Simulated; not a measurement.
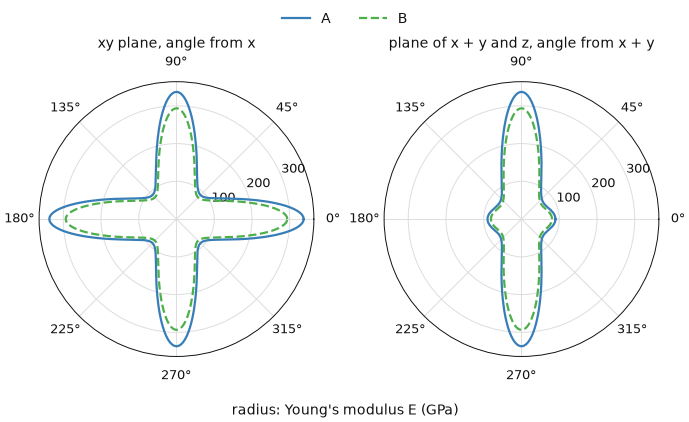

The figure compares two calculations of the directional Young's modulus. The first is for ZrS, space group Fm-3m (No. 225).

Structure:
```
CELL_PARAMETERS angstrom
0.00000 2.61597 2.61597
2.61597 0.00000 2.61597
2.61597 2.61597 0.00000
ATOMIC_POSITIONS crystal
Zr 0.00000 0.00000 0.00000
S 0.50000 0.50000 0.50000
```

Calculation: elastic stress-strain coefficients at zero temperature from small strains of the given cell, Voigt order xx yy zz yz xz xy, Cartesian axes of the cell vectors; plane waves with PAW datasets, Γ-centred k mesh. Level: PBE, no spin polarisation.

- wave cutoff: 420 eV
- k mesh: 14×14×14
- occupations: Fermi–Dirac
- smearing width: 0.15 eV
- ions: relaxed
- strain amplitude: 0.005

In the second, the level changes from PBE to PBEsol, and the cell is that level's own (17.27 against 17.90 Å³/atom).

**Which of A and B is the second calculation, and what did the change do?**

A. The bulk modulus rises from 132.0 to 146.7 GPa (+11 %), the shear modulus rises from 50.0 to 56.9 GPa (+14 %), the least Young's modulus over all directions rises from 65.2 to 72.3 GPa (+11 %) and the largest rises from 293.5 to 337.0 GPa (+15 %).

For both, limits of the calculation: metal sensitive to the k mesh.

Wall-clock times with 2 atoms in the input: PBEsol elastic-constant run, 38 s on one thread of Intel Xeon 6975P-C (Granite Rapids); PBE elastic-constant run, 59 s on one thread of Intel Xeon Platinum 8488C (Sapphire Rapids). The times give a sense of scale, and aren't a controlled comparison. The hosts were shared with other jobs. The program was a development build.
